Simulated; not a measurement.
```cif
data_structure
_symmetry_space_group_name_H-M 'P 1'
_symmetry_Int_Tables_number 1
_cell_length_a 6.8267
_cell_length_b 6.8267
_cell_length_c 8.0774
_cell_angle_alpha 114.998
_cell_angle_beta 114.998
_cell_angle_gamma 90.000
_cell_volume 301.82
loop_
_atom_site_label
_atom_site_type_symbol
_atom_site_fract_x
_atom_site_fract_y
_atom_site_fract_z
_atom_site_occupancy
Cu1 Cu 0.12496 0.62539 0.25031 1
Sn1 Sn 0.37006 0.87052 0.74055 1
Sn2 Sn 0.62497 0.12544 0.25037 1
Sn3 Sn 0.87987 0.38035 0.76019 1
Sn4 Sn 0.50211 0.50257 0.00464 1
Sn5 Sn 0.74784 0.74830 0.49611 1
Sn6 Sn 0.00056 0.00102 0.00155 1
Sn7 Sn 0.24937 0.24984 0.49919 1
O1 O 0.82130 0.62542 0.25036 1
O2 O 0.06679 0.87479 0.74910 1
O3 O 0.31995 0.12544 0.25037 1
O4 O 0.56807 0.37609 0.75165 1
O5 O 0.42864 0.62542 0.25037 1
O6 O 0.68187 0.87479 0.74910 1
O7 O 0.92999 0.12544 0.25037 1
O8 O 0.18315 0.37609 0.75165 1
O9 O 0.00260 0.30985 0.00556 1
O10 O 0.24738 0.55466 0.49517 1
O11 O 0.49854 0.80734 0.99748 1
O12 O 0.75142 0.06023 0.50327 1
O13 O 0.00261 0.69621 0.00558 1
O14 O 0.24739 0.94104 0.49519 1
O15 O 0.49853 0.19063 0.99747 1
O16 O 0.75143 0.44353 0.50327 1
```

Spin-polarised.

Method: DFT PBE, scalar-relativistic, plane waves, PAW.

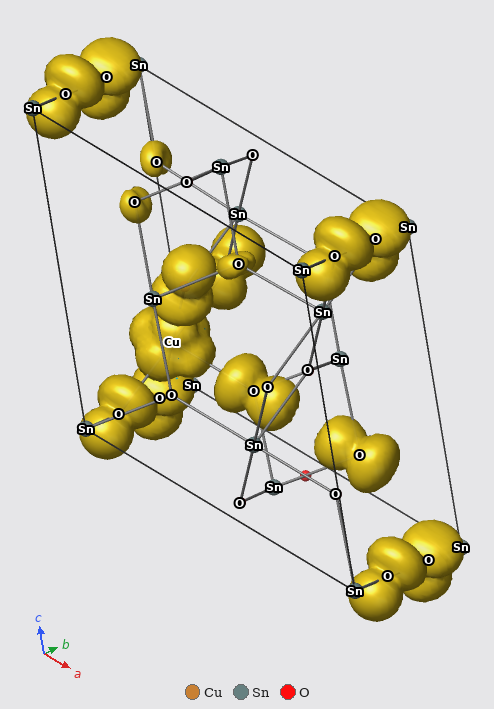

CuSn₇O₁₆ (cell charge −1, with a compensating background) (cell with a defect). Isosurfaces of the magnetisation density (up minus down) at +0.02 (yellow) and −0.02 e/Å³ (cyan), seen slightly off an axis. Sticks mark near contacts.

**Which atoms carry the moments, and with what signs?**

The spin density sits on Cu: +0.9 μB in one cell of 24 atoms, with smaller moments on other sites: O (up to +0.15 μB): with much of the spin spread outside that site. The cell of the calculation (24 atoms) carries 2.0 μB of net spin moment.

The PBE relaxation behind this (24 atoms in its input) took 6.2 min on 4 threads of Arm Neoverse V1, with a peak memory of 1.6 GiB. Launch command: `dft run input.yaml --threads 4 --pin off --max-ram 10240MiB --backend cpu --events-out ev --progress --plain --runs-dir out`. The host was shared, and the program was a development build.
